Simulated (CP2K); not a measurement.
**Li2Se: 6 runs along one coordinate**

System: Li2Se (3 atoms in the cell).
Method: Kohn-Sham DFT of a periodic cell, PBEsol, GTH-PBE with UZH-TZVP basis, no spin polarisation (CP2K 2026.2).

The 6 runs differ only in the geometry, by an even scaling of the cell at fixed fractional positions. The structure derives from an entry of the Crystallography Open Database.

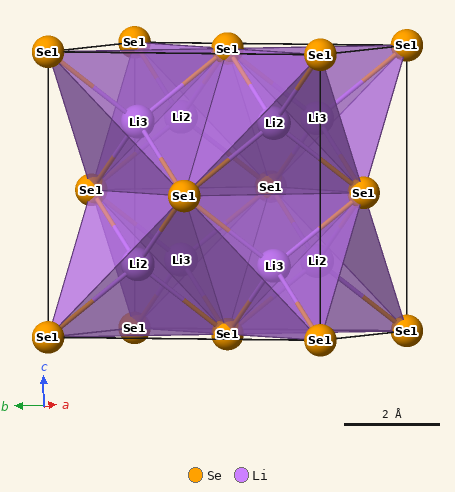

Figure 1. The structure of run 4 (polyhedral view of the cell 4 times as large as that of the calculation, set on its symmetry axes, seen at an oblique angle; polyhedra are completed across the faces of the cell; atoms are numbered from 1 in the order of the input).

### Input of run 4
```
&GLOBAL
  PROJECT li2se_eos
  RUN_TYPE ENERGY_FORCE
  PRINT_LEVEL LOW
&END GLOBAL
&FORCE_EVAL
  METHOD QS
  STRESS_TENSOR ANALYTICAL
  &DFT
    BASIS_SET_FILE_NAME BASIS_MOLOPT_UZH
    POTENTIAL_FILE_NAME POTENTIAL_UZH
    WFN_RESTART_FILE_NAME previous-RESTART.kp
    &MGRID
      CUTOFF 450
      REL_CUTOFF 60
      NGRIDS 4
    &END MGRID
    &QS
      METHOD GPW
      EPS_DEFAULT 1.0E-9
    &END QS
    &KPOINTS
      SCHEME MONKHORST-PACK 8 8 8
      GAMMA_CENTERED T
      SYMMETRY T
      SYMMETRY_BACKEND SPGLIB
    &END KPOINTS
    &SCF
      SCF_GUESS RESTART
      EPS_SCF 1.0E-6
      MAX_SCF 100
      ADDED_MOS 12
      CHOLESKY OFF
      EPS_EIGVAL 1.0E-7
      &DIAGONALIZATION ON
        ALGORITHM STANDARD
      &END DIAGONALIZATION
      &MIXING ON
        METHOD BROYDEN_MIXING
        ALPHA 0.4
        BETA 1.5
        NBUFFER 8
      &END MIXING
      &SMEAR ON
        METHOD FERMI_DIRAC
        ELECTRONIC_TEMPERATURE 580.23
      &END SMEAR
    &END SCF
    &XC
      &XC_FUNCTIONAL
        &GGA_X_PBE_SOL
        &END GGA_X_PBE_SOL
        &GGA_C_PBE_SOL
        &END GGA_C_PBE_SOL
      &END XC_FUNCTIONAL
    &END XC
    &PRINT
      &KPOINTS ON
      &END KPOINTS
      &MULLIKEN ON
      &END MULLIKEN
      &MO ON
        ENERGIES T
        OCCUPATION_NUMBERS T
        &EACH
          QS_SCF 0
        &END EACH
        ADD_LAST NUMERIC
      &END MO
    &END PRINT
  &END DFT
  &SUBSYS
    &CELL
      ABC 4.2742974129 4.2742974129 4.2742974129
      ALPHA_BETA_GAMMA 60.0000000011 60.0000000004 60.0000000006
      PERIODIC XYZ
    &END CELL
    &COORD
      Se  0.0000000000 0.0000000000 0.0000000000
      Li  6.4114461193 3.7016501429 2.6174619176
      Li  2.1371487064 1.2338833810 0.8724873059
    &END COORD
    &KIND Se
      BASIS_SET TZVP-MOLOPT-PBE-GTH-q6
      POTENTIAL GTH-PBE-q6
    &END KIND
    &KIND Li
      BASIS_SET TZVP-MOLOPT-PBE-GTH-q3
      POTENTIAL GTH-PBE-q3
    &END KIND
    &PRINT
      &ATOMIC_COORDINATES ON
      &END ATOMIC_COORDINATES
      &CELL ON
      &END CELL
      &SYMMETRY ON
      &END SYMMETRY
    &END PRINT
  &END SUBSYS
  &PRINT
    &FORCES ON
    &END FORCES
    &STRESS_TENSOR ON
    &END STRESS_TENSOR
  &END PRINT
&END FORCE_EVAL
```

Command:
```bash
OMP_NUM_THREADS=1 cp2k.psmp -i li2se_eos.inp -o li2se_eos.out
```

Run 2 has the same physical settings and fractional positions; its lattice vectors (Å) are:
```
   4.188788    0.000000    0.000000
   2.094394    3.627597    0.000000
   2.094394    1.209199    3.420131
```

### Results, with one run withheld

```csv
run,volume per atom (Å³),"free energy per atom, from the lowest run given (meV)",pressure (GPa),gap on the mesh (eV)
1,16.962,4.00,1.71,3.11
2,17.323,?,?,?
3,17.684,0.00,0.16,3.15
4,18.406,2.29,−1.13,3.05
5,18.767,5.46,−1.68,2.98
6,19.128,9.83,−2.18,2.90
```

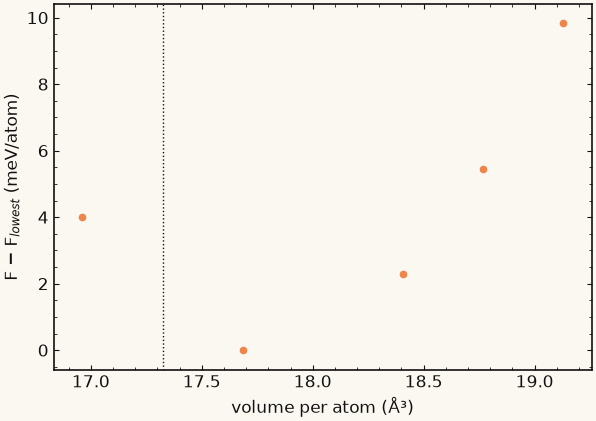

Figure 2. Free energy per atom of the runs given; the dotted line marks run 2.

Estimate the energy of run 2 from the others.

A cubic polynomial in V^(−2/3) (the Birch–Murnaghan form), fitted to the 5 runs given, misses them by under 0.01 meV per atom. With x = V^(−2/3) − 0.14473 Å⁻², it reads F = 0.88018 − 846.47 x + 1.9644e+05 x² − 3.6685e+05 x³ (meV per atom). At run 2 it gives 1.14 meV per atom, and the run itself gives 1.09. The slope of the fit gives a pressure −dF/dV of 0.88 GPa there, and the run prints 0.89 GPa. The fit has its minimum at 17.761 Å³ per atom, where V d²F/dV² gives 33.6 GPa: the bulk modulus at this level, since symmetry fixes the shape and the positions. The gap on the mesh lies between 2.90 eV (run 6) and 3.15 eV (run 3); run 2 has 3.13 eV. These are gaps of this functional on this mesh, which can miss the band edges; they aren't the measured gap.

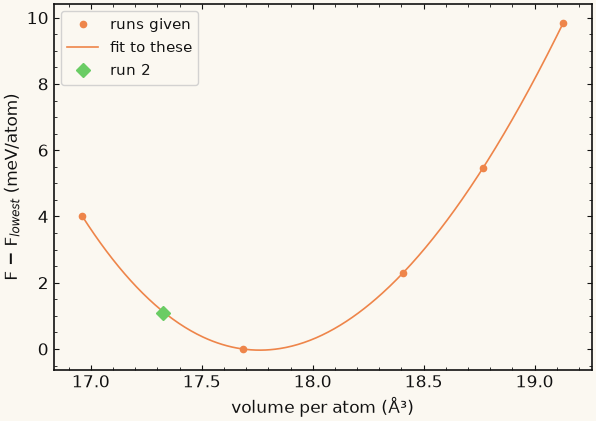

Figure 3. The fit and the withheld run.

### Some lines of the output (run 2)
```
[...]
 MO| Band gap:            0.200628 a.u.          5.459356 eV
 MO| Band gap:            0.208530 a.u.          5.674382 eV
 MO| Band gap:            0.195829 a.u.          5.328769 eV
 MO| Band gap:            0.174889 a.u.          4.758963 eV
 MO| Band gap:            0.183642 a.u.          4.997146 eV
 MO| Band gap:            0.211326 a.u.          5.750484 eV
 MO| Band gap:            0.226248 a.u.          6.156508 eV
 MO| Band gap:            0.222037 a.u.          6.041930 eV
 MO| Band gap:            0.198664 a.u.          5.405916 eV
 MO| Band gap:            0.202646 a.u.          5.514279 eV
 MO| Band gap:            0.204299 a.u.          5.559267 eV
 MO| Band gap:            0.237526 a.u.          6.463413 eV
 MO| Band gap:            0.258061 a.u.          7.022186 eV
 MO| Band gap:            0.230528 a.u.          6.272973 eV
```

Time and hardware: 6 timed runs behind this (PBEsol single point; inputs of 3 atoms) took 20 to 24 s of wall time each (median 22 s), on one thread of Arm Neoverse V1. The hosts were shared, so the times are rough.
